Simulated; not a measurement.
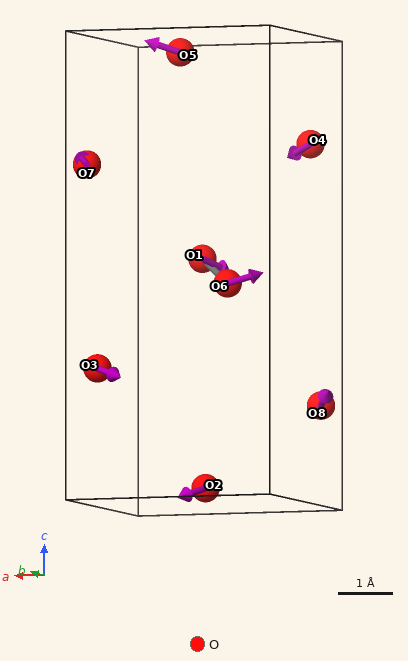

A relaxation of crystalline O (built on the database_92 type) (coarse preliminary run). The starting structure is drawn; purple arrows show the displacements (the part carried along by the change of the cell is left out), at their true length.

The picture is a ball-and-stick view of the cell of the calculation, seen from a free direction.

Case: structure listed in a database for this formula (P4_12_12, No. 92).

Method: DFT PBEsol, scalar-relativistic, plane waves, PAW. Settings: plane-wave cutoff 420 eV; k-point mesh 4 × 4 × 2; occupations gaussian; smearing width 0.1 eV; no spin polarisation; cell and atoms relaxed; force threshold 0.04 eV/Å; at most 70 steps.

What happened in the run?

Answer. The energy falls by 157 meV per atom in 13 accepted moves (20 points after the start). Largest force component: 0.58 eV/Å at the start, 0.006 eV/Å at the end. Pressure: −3.79 GPa at the start and −0.13 GPa at the end. The line search rejected the trial steps at points 2, 8, 13, 14, 18 of the run, counted from 0. At 2 points the geometry stayed and the basis and grid were re-selected for the new cell (energy shift of 5.5 meV per atom at most each time). The largest moves relative to the cell, 0.72 Å, are those of 8 atoms (O1, O2, O3, O4 and others). O7 goes roughly along [1 −2 0]. The drawn cell changes as follows: a = b 4.044 → 3.194 Å (−21.0 %), c 8.783 → 9.189 Å (+4.6 %); the volume changes by −34.8 %. Some distances before and after: O1–O6 1.223 → 1.212 Å. The space group stays P4_12_12 (No. 92). The run took about 29 core-seconds on a shared host.

Limits of the set-up: the k-point mesh may be coarse for a cell with partly filled bands.
